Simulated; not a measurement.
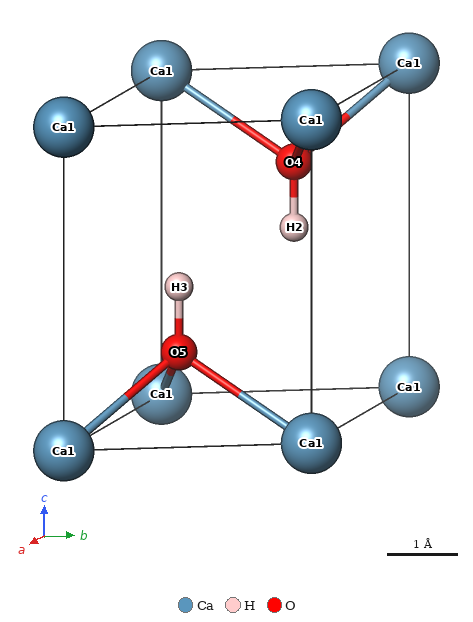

*The structure as given in the input (ball-and-stick view of the cell of the calculation, seen slightly off an axis; atoms are numbered from 1 in the order of the input).*

# Geometry relaxation, with input and output: CaH$_{2}$O$_{2}$

- system: CaH$_{2}$O$_{2}$ (P-3m1, 5 atoms in the cell)
- method: DFT PBE+D3(BJ), scalar-relativistic, plane waves, PAW, no spin polarisation

The structure derives from an entry of the Crystallography Open Database. Figures and captions count atoms from 1; the log counts them from 0 in places.

## Output
```
Engine: dft, x86_64-unknown-linux-gnu
Pseudopotentials: kind: paw
Pseudopotential: Ca, paw, valence charge 10, recommended cutoff 420 eV (normal), Ca.paw
Pseudopotential: H, paw, valence charge 1, recommended cutoff 420 eV (normal), H.paw
Pseudopotential: O, paw, valence charge 6, recommended cutoff 420 eV (normal), O.paw
Functional definition: PBE
  parameter kappa = 0.804
  parameter beta = 0.06672455060314922
  exchange = pbe_x(kappa = kappa, mu = beta*pi^2/3)
  correlation = pbe_c(beta = beta)
Crystal: 5 atoms, lattice volume = 53.395 Å³
Basis set: ecut = 420 eV, 1007 PW (Γ), exchange–correlation on 48×48×72 points (8 copies of the dense FFT grid, shifted against one another)
Bands: 17, of which v1, the nominal top of the filled ones, is band 12 counted from 1 (11 counted from 0)
Symmetry: 12 space group operations
Space group: P-3m1 (ITA 164), of the structure as read, at distance tolerance 3.8e-5 Å
k-points: 24 of 144
Non-local potential: Ca, projectors of the file, l = 0: 3, l = 1: 2, l = 2: 2
Non-local potential: H, projectors of the file, l = 0: 2, l = 1: 1
Non-local potential: O, projectors of the file, l = 0: 2, l = 1: 2, l = 2: 1
PAW form: soft (Blöchl's): semilocal exchange-correlation on the pseudo side does not see the compensation charge
PAW one-centre angular grid: Ca, 110 points (default); XC on 64 Gauss nodes
PAW one-centre angular grid: H, 110 points (default); XC on 64 Gauss nodes
PAW one-centre angular grid: O, 110 points (default); XC on 64 Gauss nodes
Initial density: superposition of atomic densities (neutral atoms: chi_scale 0, normalization atom), corrected by the library's trained network
Initial wavefunctions: pseudopotential atomic-orbital guess
Functional: x = pbe(κ = 0.804, μ = 0.2195149727645171), c = pbe(β = 0.06672455060314922)
SCF iter   1: F=—  HF=-2988.549599 eV  |F-HF|=—  |Δ(HF+E_count)|=         —  Δρ=1.01e-3  dr2=3.08e-4  ethr=1.77e-3  ⟨swp⟩=7.5  Hψ=2677  notcnv=0
preconditioner: auto → none  [insulator: Δε(μ)=4.311 eV  Ē_g=17.087 eV  σ=0.020 eV  W_gap=1.00  n_scr=8 (ndim 8)  ℏωp=23.8 eV  f_vac=0.045  D(μ)=0.00/eV (n_scr^D=0)  ε∞_Penn≈2.9]
SCF iter   2: F=—  HF=-2988.549181 eV  |F-HF|=—  |Δ(HF+E_count)|=   4.19e-4  Δρ=1.07e-3  dr2=5.34e-4  ethr=1.28e-6  ⟨swp⟩=3.0  Hψ=1077  notcnv=0  defer=24
SCF iter   3: F=—  HF=-2988.549006 eV  |F-HF|=—  |Δ(HF+E_count)|=   1.74e-4  Δρ=4.79e-4  dr2=6.92e-5  ethr=1.28e-6  ⟨swp⟩=2.0  Hψ=546  notcnv=0  defer=24
SCF iter   4: F=—  HF=-2988.548910 eV  |F-HF|=—  |Δ(HF+E_count)|=   9.61e-5  Δρ=2.44e-4  dr2=6.30e-5  ethr=2.88e-7  ⟨swp⟩=2.5  Hψ=746  notcnv=0  defer=24
SCF iter   5: F=—  HF=-2988.548889 eV  |F-HF|=—  |Δ(HF+E_count)|=   2.08e-5  Δρ=1.24e-4  dr2=1.11e-5  ethr=2.62e-7  ⟨swp⟩=2.0  Hψ=528  notcnv=0  defer=24
SCF iter   6: F=—  HF=-2988.548886 eV  |F-HF|=—  |Δ(HF+E_count)|=   3.38e-6  Δρ=1.70e-5  dr2=2.24e-7  ethr=4.64e-8  ⟨swp⟩=2.0  Hψ=527  notcnv=0  defer=24
SCF iter   7: F=-2988.548886 eV  HF=-2988.548886 eV  |F-HF|=3.79e-9  |Δ(HF+E_count)|=   3.81e-8  Δρ=3.53e-6  dr2=5.72e-9  ethr=4.17e-10  ⟨swp⟩=12.4  Hψ=3055  notcnv=0
SCF 1 converged in 7 iterations: F = -2988.548886 eV  dr2 = 5.72e-9
  greatest PAW one-centre occupation: 0.995 electrons in one spin orbital (limit 2), on the Ca atom at site 0 (counted from 0), in its partial waves of l = 0
relax step   1: F+E_penalty+E_count = -2988.54888586 eV  Δ(F+E_penalty+E_count) = +0.000e0 eV  max|allowed force component| = 1.638e-2 eV/Å  Δτ_max = 0.0000 Å  P = -0.013 GPa  Ω = 53.395 Å³  (7 SCF iters, dr2 threshold 1.00e-7 eV, accepted)
Crystal: 5 atoms, lattice volume = 53.127 Å³
Basis set: ecut = 420 eV, 1005 PW (Γ), exchange–correlation on 48×48×72 points (8 copies of the dense FFT grid, shifted against one another)
Initial density: handed on by an earlier stage of this run
Initial wavefunctions: those handed on with the density
iter 1 solved again at ethr=4.16e-6 eV; its pass at ethr=3.10e-3 eV (dr2=9.98e-4 eV) is discarded
SCF iter   1: F=—  HF=-2988.549648 eV  |F-HF|=—  |Δ(HF+E_count)|=         —  Δρ=2.33e-3  dr2=6.16e-4  ethr=4.16e-6  ⟨swp⟩=2.5  Hψ=2589  notcnv=0
preconditioner: auto → none  [insulator: Δε(μ)=4.327 eV  Ē_g=17.090 eV  σ=0.020 eV  W_gap=1.00  n_scr=8 (ndim 8)  ℏωp=23.9 eV  f_vac=0.042  D(μ)=0.00/eV (n_scr^D=0)  ε∞_Penn≈3.0]
SCF iter   2: F=—  HF=-2988.549777 eV  |F-HF|=—  |Δ(HF+E_count)|=   1.29e-4  Δρ=1.12e-3  dr2=1.39e-4  ethr=2.57e-6  ⟨swp⟩=2.0  Hψ=465  notcnv=0
SCF iter   3: F=—  HF=-2988.549864 eV  |F-HF|=—  |Δ(HF+E_count)|=   8.67e-5  Δρ=5.04e-4  dr2=9.99e-5  ethr=5.81e-7  ⟨swp⟩=2.1  Hψ=602  notcnv=0
SCF iter   4: F=—  HF=-2988.549862 eV  |F-HF|=—  |Δ(HF+E_count)|=   2.17e-6  Δρ=5.23e-5  dr2=4.84e-7  ethr=4.16e-7  ⟨swp⟩=2.0  Hψ=556  notcnv=0
SCF iter   5: F=—  HF=-2988.549862 eV  |F-HF|=—  |Δ(HF+E_count)|=   5.83e-7  Δρ=1.29e-5  dr2=5.16e-8  ethr=2.02e-9  ⟨swp⟩=2.0  Hψ=593  notcnv=0
SCF iter   6: F=-2988.549862 eV  HF=-2988.549862 eV  |F-HF|=2.66e-10  |Δ(HF+E_count)|=   2.34e-8  Δρ=2.69e-6  dr2=2.43e-9  ethr=1.36e-10  ⟨swp⟩=8.4  Hψ=2381  notcnv=0
SCF 2 converged in 6 iterations: F = -2988.549862 eV  dr2 = 2.43e-9
relax step   2: F+E_penalty+E_count = -2988.54986240 eV  Δ(F+E_penalty+E_count) = -9.765e-4 eV  max|allowed force component| = 2.358e-2 eV/Å  Δτ_max = 0.0121 Å  P = +0.022 GPa  Ω = 53.127 Å³  energy of the carried Pulay correction = +8.453e-4 eV  (6 SCF iters, dr2 threshold 3.26e-8 eV, accepted)
Crystal: 5 atoms, lattice volume = 53.227 Å³
iter 1 solved again at ethr=5.30e-7 eV; its pass at ethr=3.10e-3 eV (dr2=1.27e-4 eV) is discarded
SCF iter   1: F=—  HF=-2988.549483 eV  |F-HF|=—  |Δ(HF+E_count)|=         —  Δρ=1.07e-3  dr2=1.11e-4  ethr=5.30e-7  ⟨swp⟩=2.3  Hψ=2461  notcnv=0
preconditioner: auto → none  [insulator: Δε(μ)=4.326 eV  Ē_g=17.092 eV  σ=0.020 eV  W_gap=1.00  n_scr=8 (ndim 8)  ℏωp=23.9 eV  f_vac=0.045  D(μ)=0.00/eV (n_scr^D=0)  ε∞_Penn≈3.0]
SCF iter   2: F=—  HF=-2988.549500 eV  |F-HF|=—  |Δ(HF+E_count)|=   1.65e-5  Δρ=5.06e-4  dr2=2.21e-5  ethr=4.64e-7  ⟨swp⟩=1.8  Hψ=431  notcnv=0
SCF iter   3: F=—  HF=-2988.549532 eV  |F-HF|=—  |Δ(HF+E_count)|=   3.23e-5  Δρ=9.15e-5  dr2=2.73e-6  ethr=9.22e-8  ⟨swp⟩=2.0  Hψ=545  notcnv=0
SCF iter   4: F=—  HF=-2988.549532 eV  |F-HF|=—  |Δ(HF+E_count)|=   4.17e-7  Δρ=2.91e-5  dr2=3.60e-7  ethr=1.14e-8  ⟨swp⟩=2.0  Hψ=572  notcnv=0
SCF iter   5: F=-2988.549532 eV  HF=-2988.549532 eV  |F-HF|=5.05e-9  |Δ(HF+E_count)|=   6.42e-8  Δρ=7.25e-6  dr2=1.06e-8  ethr=1.45e-10  ⟨swp⟩=7.0  Hψ=2516  notcnv=0
SCF 3 converged in 5 iterations: F = -2988.549532 eV  dr2 = 1.06e-8
relax step   3: F+E_penalty+E_count = -2988.54953181 eV  Δ(F+E_penalty+E_count) = +3.306e-4 eV  max|allowed force component| = 4.989e-3 eV/Å  Δτ_max = 0.0044 Å  P = +0.017 GPa  Ω = 53.227 Å³  energy of the carried Pulay correction = +4.678e-4 eV  (5 SCF iters, dr2 threshold 3.48e-8 eV, accepted)
Basis set: ecut = 420 eV, 1005 PW (Γ), exchange–correlation on 48×48×64 points (8 copies of the dense FFT grid, shifted against one another)
Initial wavefunctions: pseudopotential atomic-orbital guess (no wavefunctions were taken with the density)
iter 1 solved again at ethr=1.31e-6 eV; its pass at ethr=3.10e-3 eV (dr2=3.13e-4 eV) is discarded
SCF iter   1: F=—  HF=-2988.548937 eV  |F-HF|=—  |Δ(HF+E_count)|=         —  Δρ=4.37e-5  dr2=1.28e-7  ethr=1.31e-6  ⟨swp⟩=3.0  Hψ=3729  notcnv=0
eigensolver tolerance schedule: the retry pair's looser diagonalisation over-reported the residual by 2455.48 of it (diagonalisation noise at an unbounded share of the residual, at the tolerance the schedule requests for it); recorded, not acted on — ethr = c·dr2/N_el stays at c = 1.0e-1
preconditioner: auto → none  [insulator: Δε(μ)=4.323 eV  Ē_g=17.091 eV  σ=0.020 eV  W_gap=1.00  n_scr=8 (ndim 8)  ℏωp=23.9 eV  f_vac=0.047  D(μ)=0.00/eV (n_scr^D=0)  ε∞_Penn≈3.0]
SCF iter   2: F=—  HF=-2988.548875 eV  |F-HF|=—  |Δ(HF+E_count)|=   6.19e-5  Δρ=2.20e-5  dr2=3.89e-8  ethr=5.31e-10  ⟨swp⟩=3.2  Hψ=806  notcnv=0
SCF iter   3: F=—  HF=-2988.548875 eV  |F-HF|=—  |Δ(HF+E_count)|=   9.71e-8  Δρ=9.20e-6  dr2=2.58e-8  ethr=1.62e-10  ⟨swp⟩=2.2  Hψ=630  notcnv=0
SCF iter   4: F=—  HF=-2988.548875 eV  |F-HF|=—  |Δ(HF+E_count)|=  4.77e-10  Δρ=9.78e-7  dr2=2.59e-10  ethr=1.07e-10  ⟨swp⟩=2.0  Hψ=571  notcnv=0
SCF iter   5: F=-2988.548875 eV  HF=-2988.548875 eV  |F-HF|=1.55e-11  |Δ(HF+E_count)|=  2.27e-11  Δρ=4.30e-7  dr2=3.85e-11  ethr=1.00e-12  ⟨swp⟩=6.9  Hψ=1888  notcnv=0
SCF 4 converged in 5 iterations: F = -2988.548875 eV  dr2 = 3.85e-11
relax step   4: F+E_penalty+E_count = -2988.54887525 eV  Δ(F+E_penalty+E_count) = +6.566e-4 eV  max|allowed force component| = 5.091e-3 eV/Å  Δτ_max = 0.0000 Å  P = +0.004 GPa  Ω = 53.227 Å³  stress off target by 4.34e-2 GPa  SCF on the basis re-selected at this cell (its energy is not comparable with the rows above)  (5 SCF iters)
```

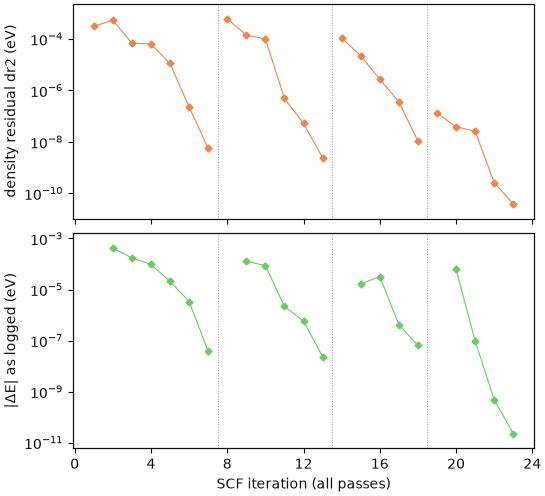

*Convergence of the self-consistent field: density residual dr2 and size of the energy change against the SCF iteration. The dotted lines part the SCF passes of the relaxation: geometry steps, rejected trials and re-solves on a re-selected basis.*

The passes take 7, 6, 5 and 5 iterations.

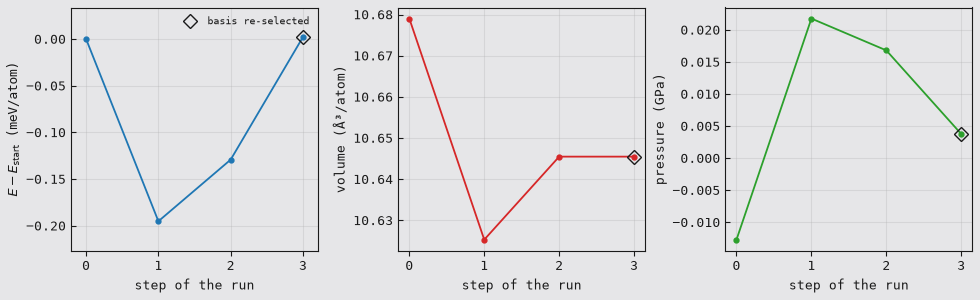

*Progress of the relaxation, step by step (the first geometry is step 0 here and step 1 in the log).*

The largest moves relative to the cell, 0.008 Å, are those of H2 and H3. By element the largest moves are H 0.008 Å, O 0.003 Å. Ca stays in place. After 2 geometry steps the energy has fallen by 0.1 meV per atom. The largest force component goes from 0.016 to 0.0051 eV/Å. The pressure goes from −0.01 to 0.00 GPa. A last SCF at the same geometry on a re-selected plane-wave basis shifts the energy by +0.1 meV per atom. (Atoms are counted from 1 in the order of the input.)

```
basis re-selected at this cell: Δ(F+E_penalty+E_count) = +6.566e-4 eV, ΔP = -0.013 GPa vs the last step (what re-selecting the basis moved, of the pressure what is left beyond the Pulay correction that the steps carried, after the strain that the cell walked since its last selection, with what the two solves' SCF thresholds leave and, on support functions, any second-order correction that the steps lacked; it is no measure of the basis error at this ecutwfc). The dense FFT grid was sized anew with the basis: this SCF ran on 24×24×32 points, the steps before it on 24×24×36, so part of this shift can come from that change (see relax.cell in the input reference). This SCF's stress stands 4.34e-2 GPa from its target on what of the cell is left free (relax.cell.stress_tol is 1.00e-1 GPa) and its largest allowed force component is 5.09e-3 eV/Å (relax.f_tol is 2.00e-2 eV/Å): within both
SCF converged after 5 iterations
Free energy (F): -2988.548875 eV
Harris-Foulkes:  -2988.548875 eV  (|F-HF|=1.55e-11)
Internal energy: -2988.548875 eV  (E = F + TS)
E sigma→0 (E₀):  -2988.548875 eV
Fermi energy:    5.324719 eV
--- Per-component energies (eV) ---
  E_band       = -200.185774
  E_kinetic    = 659.554862
  E_local      = -1622.777309  (includes V_loc(G=0)·N_el)
  E_nonlocal   = 163.195650
  E_hartree    = 561.313948
  E_xc         = -304.307122
  E_vxc        = -384.601252  (∫ρ·V_xc dr)
  E_paw        = -1176.368590  (= ΣΔE_a)
  E_vpaw       = -138.188010  (= ΣTr[D̂ρ^β])
  E_aug_tail   = 0.002384  (compensation charges beyond the density's cutoff)
  E_ewald      = -1268.557372
  E_disp       = -0.605326  (pairwise vdW)
  E_smearing   = -0.000000  (= −TS)
  E_closure    = 0.000000  (closes the sum)
  Σ components = -2988.548875   (vs F -2988.548875, Δ=0.00e0)
--- Forces (eV/Å), atoms counted from 1 ---
  atom   1  Ca    -0.00000000     0.00000000     0.00000000
  atom   2  H      0.00000000    -0.00000000    -0.00509063
  atom   3  H     -0.00000000     0.00000000     0.00509063
  atom   4  O      0.00000000     0.00000000    -0.00196694
  atom   5  O     -0.00000000    -0.00000000     0.00196694
  max |Σ_I F_I| component: 1.76e-18 eV/Å
--- Stress (GPa, compression-positive) ---
       -0.016085       0.000000      -0.000000
        0.000000      -0.016085       0.000000
       -0.000000      -0.000000       0.043447
  P = ⅓ Tr σ = 0.0038 GPa (0.038 kbar)
--- Band table (eV; the first three rows and the last of 24) ---
  k-point 0: bands = ["-33.9678", "-15.4901", "-14.8731", "-14.8731", "-14.2323", "-12.9897", "-2.3351", "-0.2508", "1.9952", "1.9952", "3.1630", "3.1630", "7.4864", "10.6846", "11.1095", "11.1095", "11.4775"]
  k-point 1: bands = ["-33.9676", "-15.5712", "-14.8728", "-14.8728", "-14.0182", "-13.1328", "-2.0975", "-0.6463", "2.0783", "2.0783", "3.0513", "3.0513", "8.1711", "10.5084", "11.0142", "11.0142", "11.8722"]
  k-point 2: bands = ["-33.9674", "-15.6398", "-14.8725", "-14.8725", "-13.6988", "-13.3936", "-1.5612", "-1.3258", "2.1846", "2.1846", "2.9171", "2.9171", "9.1360", "10.3549", "10.9228", "10.9228", "11.7462"]
  k-point 23: bands = ["-33.9233", "-15.4610", "-15.4610", "-15.0354", "-13.3743", "-13.3743", "-1.3318", "-1.3318", "2.1027", "2.1027", "2.1867", "2.2561", "11.0875", "11.0875", "11.4240", "12.3910", "12.3910"]
--- Relaxed structure (3 steps of the walk, 3 accepted, 1 SCFs on fresh bases) ---
  F+E_penalty+E_count = -2988.54887525 eV   max|allowed force component| = 5.091e-3 eV/Å   (the final SCF, on the basis selected at the relaxed cell)
  cell:  # Å, volume = 53.2274 Å³
    - [3.5877169322006526, 2.8892459197669633e-11, -9.180620009837652e-19]
    - [-1.7938584661253478, 3.1070540048588917, -4.2707496516786955e-30]
    - [-1.2288836599043346e-18, -7.094963118682938e-19, 4.774940782266518]
  atoms:
    - { symbol: Ca, position: [1.149748989410052e-34, 3.2053563524100097e-35, 3.6153264606110317e-20] }
    - { symbol: H, position: [0.33333333333333326, 0.6666666666666665, 0.5572984810853224] }
    - { symbol: H, position: [0.6666666666666666, 0.3333333333333333, 0.4427015189146776] }
    - { symbol: O, position: [0.33333333333333326, 0.6666666666666665, 0.7606073613172591] }
    - { symbol: O, position: [0.6666666666666666, 0.3333333333333333, 0.23939263868274088] }
```

## Trajectory as extended XYZ (Å, eV, eV/Å), 4 frames, from step=1 to step=4
```
5
Lattice="3.5846 0.0000 0.0000 -1.7923 3.1044 0.0000 0.0000 0.0000 4.7982" Properties=species:S:1:pos:R:3:forces:R:3 step=1 energy=-2988.54889 pressure_GPa=-0.01
Ca    0.0000    0.0000    0.0000    0.0000   0.0000   0.0000
H     0.0000    2.0696    2.6818    0.0000   0.0000  -0.0164
H     1.7923    1.0348    2.1165    0.0000   0.0000   0.0164
O     0.0000    2.0696    3.6523    0.0000   0.0000   0.0093
O     1.7923    1.0348    1.1460    0.0000   0.0000  -0.0093
5
Lattice="3.5850 0.0000 0.0000 -1.7925 3.1047 0.0000 0.0000 0.0000 4.7730" Properties=species:S:1:pos:R:3:forces:R:3 step=2 energy=-2988.54986 pressure_GPa=0.02
Ca    0.0000    0.0000    0.0000    0.0000   0.0000   0.0000
H     0.0000    2.0698    2.6556    0.0000   0.0000  -0.0059
H     1.7925    1.0349    2.1174    0.0000   0.0000   0.0059
O     0.0000    2.0698    3.6263    0.0000   0.0000   0.0236
O     1.7925    1.0349    1.1467    0.0000   0.0000  -0.0236
5
Lattice="3.5877 0.0000 0.0000 -1.7939 3.1071 0.0000 0.0000 0.0000 4.7749" Properties=species:S:1:pos:R:3:forces:R:3 step=3 energy=-2988.54953 pressure_GPa=0.02
Ca    0.0000    0.0000    0.0000    0.0000   0.0000   0.0000
H     0.0000    2.0714    2.6611    0.0000   0.0000  -0.0050
H     1.7939    1.0357    2.1139    0.0000   0.0000   0.0050
O     0.0000    2.0714    3.6319    0.0000   0.0000  -0.0023
O     1.7939    1.0357    1.1431    0.0000   0.0000   0.0023
5
Lattice="3.5877 0.0000 0.0000 -1.7939 3.1071 0.0000 0.0000 0.0000 4.7749" Properties=species:S:1:pos:R:3:forces:R:3 step=4 energy=-2988.54887 pressure_GPa=0.00
Ca    0.0000    0.0000    0.0000    0.0000   0.0000   0.0000
H     0.0000    2.0714    2.6611    0.0000   0.0000  -0.0051
H     1.7939    1.0357    2.1139    0.0000   0.0000   0.0051
O     0.0000    2.0714    3.6319    0.0000   0.0000  -0.0020
O     1.7939    1.0357    1.1431    0.0000   0.0000   0.0020
```

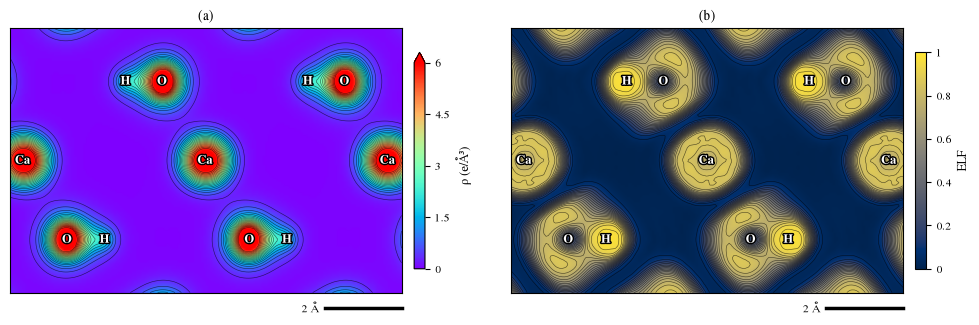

*(a) valence charge density (pseudo); (b) electron localisation function on the (110) plane of the conventional cell.*

The section cuts through Ca, H and O sites. Away from the nuclei the density in this plane falls to 0.009 e/Å³ at its lowest. The strong features right at Ca lie inside the PAW spheres (semicore, d or f shells) and say nothing about bonding. The plotted fields are those of the smooth pseudo-waves, so they aren't physical inside the PAW spheres.

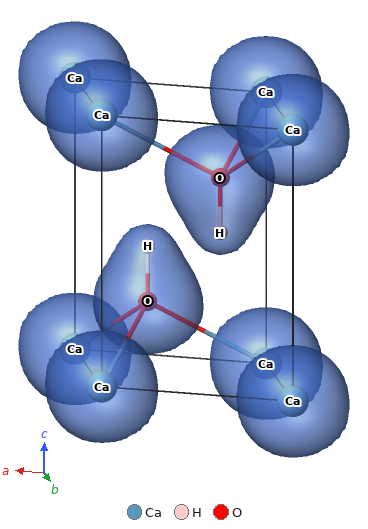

*Isosurface of the valence pseudo-density at 0.4 e/Å³ (blue), seen at an oblique angle. Sticks mark near contacts. The outline is the cell set on symmetry axes.*

At this value the density breaks into separate islands; it holds about 80 % of the electrons treated as valence (semicore included). It is pinched off along the Ca–O (2.37 Å) contacts. On the grid the lowest density along these lines, outside the cores, is 2.2 e/Å³ (O–H, 0.97 Å) and 0.27 e/Å³ (Ca–O, 2.37 Å).

The run was set up as follows.

## Input
```yaml
crystal:
  lattice:
    - [3.5846270571, 0.0, 0.0]
    - [-1.7923135286, 3.1043780946, 0.0]
    - [0.0, 0.0, 4.7982484981]
  atoms:
    - { symbol: Ca, position: [0.0, 0.0, 0.0] }
    - { symbol: H, position: [0.3333333333, 0.6666666667, 0.5589044982] }
    - { symbol: H, position: [0.6666666667, 0.3333333333, 0.4410955018] }
    - { symbol: O, position: [0.3333333333, 0.6666666667, 0.7611718009] }
    - { symbol: O, position: [0.6666666667, 0.3333333333, 0.2388281991] }
basis:
  ecutwfc: 420
kpoints:
  mp_grid: { grid: [6, 6, 4] }
hamiltonian:
  xc: pbe
  dispersion: d3bj
scf:
  occupations: { method: gaussian, width: 0.02 }
output:
  forces: true
  stress: true
  eigenvalues: true
  write_density: true
  write_potential: true
  elf: true
  volumetric_format: npy
relax:
  adjacent_minimum: "off"
  f_tol: 0.02
  max_steps: 70
  cell: { stress_tol: 0.1 }
```

Launch command:
```bash
dft run input.yaml --threads 2 --pin off --max-ram 5120MiB --backend cpu --events-out ev --progress --plain --runs-dir out
```

## Summary

```csv
quantity,value
outcome,converged
space group (tolerance 0.01 Å),P-3m1 (164)
electrons treated,24
free energy,−2988.5489 eV
Fermi energy,5.325 eV
gap on the k-point mesh,4.32 eV
pressure,0.00 GPa
final volume,53.23 Å³
largest force (length of the vector) at the end,0.005 eV/Å
final cell,"a = 3.588 Å, b = 3.588 Å, c = 4.775 Å, α = 90.00°, β = 90.00°, γ = 120.00°"
hardware,"2 threads of Intel Xeon @ 2.50GHz (Skylake/Cascade Lake), 16 GiB of memory available, shared host"
wall time,3.9 s (CPU time 7.2 s)
peak memory,0.39 GiB
```
